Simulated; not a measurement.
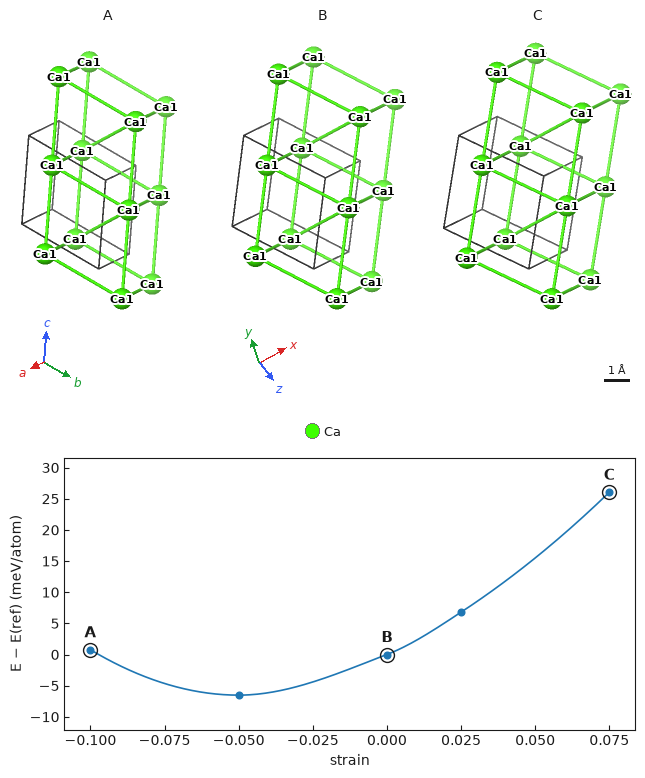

Energy scan for solid Ca (I4/mmm), in which the cell is strained along x alone, with the atoms kept at their fractional coordinates. x, y and z are the Cartesian axes of the input. The lettered frames are marked on the plot. A ball-and-stick model of the cell of the calculation, repeated 2 × 2 × 2 with one cell outlined, seen slightly off an axis.

These are results of DFT PBEsol, scalar-relativistic, plane waves, PAW, not measurements. Set-up: plane-wave cutoff 420 eV; k-point mesh 16 × 16 × 16; occupations gaussian; smearing width 0.15 eV; no spin polarisation. Energies (free energies at the smearing named) are counted from the cell as listed in its source, which wasn't relaxed.

### What does the scan show?

Of the computed points the lowest is at the strain −0.05, −6.5 meV/atom. At the ends of the scan the energy is 0.8 meV/atom (−0.10) and 26.1 meV/atom (0.075). The unrelaxed reference is under a pressure of −0.9 GPa, which tilts the curve. The distortion takes the space group from I4/mmm to Immm. At the strain −0.10 the cell of the drawing goes a 3.814 → 3.691 Å, b 3.814 → 3.691 Å, c 3.814 → 3.691 Å, α 109.4° → 114.9°, β 109.4° → 106.6°, γ 109.7° → 107.0°.

The computed points:

| strain | E − E(ref) (meV/atom) |
| --- | --- |
| −0.100 | 0.8 |
| −0.050 | −6.5 |
| 0.000 | 0.0 |
| 0.025 | 6.8 |
| 0.075 | 26.1 |

Cost: 5 of the runs behind this (PBEsol single point) needed 7.2 to 16 s of wall time each (median 13 s), on one thread (processor not recorded). The program was a development build.
